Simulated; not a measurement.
System: H, space group I4/mmm, 2 atoms in the cell.

Space group I4/mmm (No. 139). a = 3.383 Å, b = 3.383 Å, c = 4.117 Å, α = 90.00°, β = 90.00°, γ = 90.00°
| atom | site | symmetry | x | y | z |
| --- | --- | --- | --- | --- | --- |
| H | 4e | 4mm | 0.0000 | 0.0000 | 0.9099 |

Level of theory: DFT, r2SCAN, all-electron PAW with datasets made for the crystal, scalar-relativistic, no spin polarisation, 12×12×12 k mesh, 1080 eV cutoff.

What will the band structure look like? The path is Γ–X–P–N–Γ–M–S–S0–Γ.

The material is gapped. The gap along this path is 9.66 eV and indirect, from the valence-band top at M to the conduction-band bottom at N; the smallest direct gap is 10.47 eV, at N. The direct gaps are 10.47 eV at N, 12.15 eV at X and 12.57 eV at P.

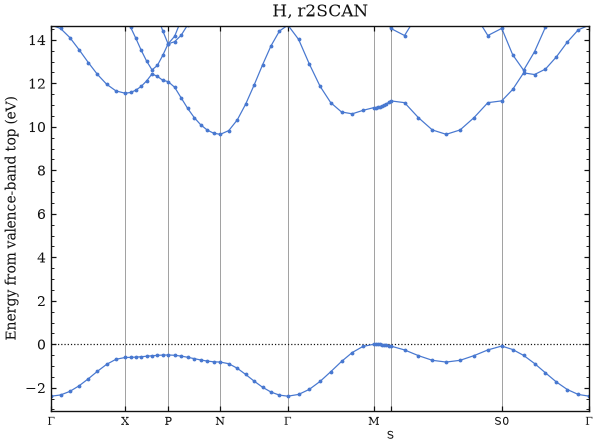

Band structure. Energies are counted from the top of the valence band. The path runs straight from each named point to the next.

The run behind this (2 atoms in its input) took 36 s (wall time) on one thread (processor not recorded). The program was a development build.
